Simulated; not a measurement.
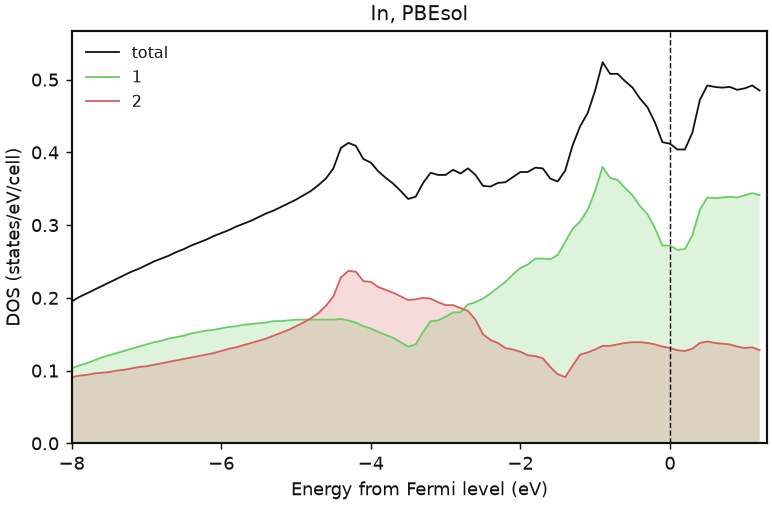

Density of states. Energies are counted from the Fermi level. The partial curves are projected on Löwdin-orthogonalised atomic shells.

Structure: In, space group I4/mmm, 1 atom in the cell.

Computed with an electronic-structure code: DFT PBEsol, scalar-relativistic, plane waves, PAW, no spin polarisation, 18×18×18 k mesh.

> Assign each number in the legend. The candidates: In 5p, In 5s.

1 is In 5p; 2 is In 5s.

> What is the density of states at the Fermi level?

It is a metal. The density of states at the Fermi level is about 0.41 per eV and cell (mean within 0.25 eV).

Time and hardware: a run of the PBEsol single point behind this took 20 s (wall time) on one thread of Intel Xeon 6975P-C (Granite Rapids), with a peak memory of 0.57 GiB. The host was shared, and the program was a development build.
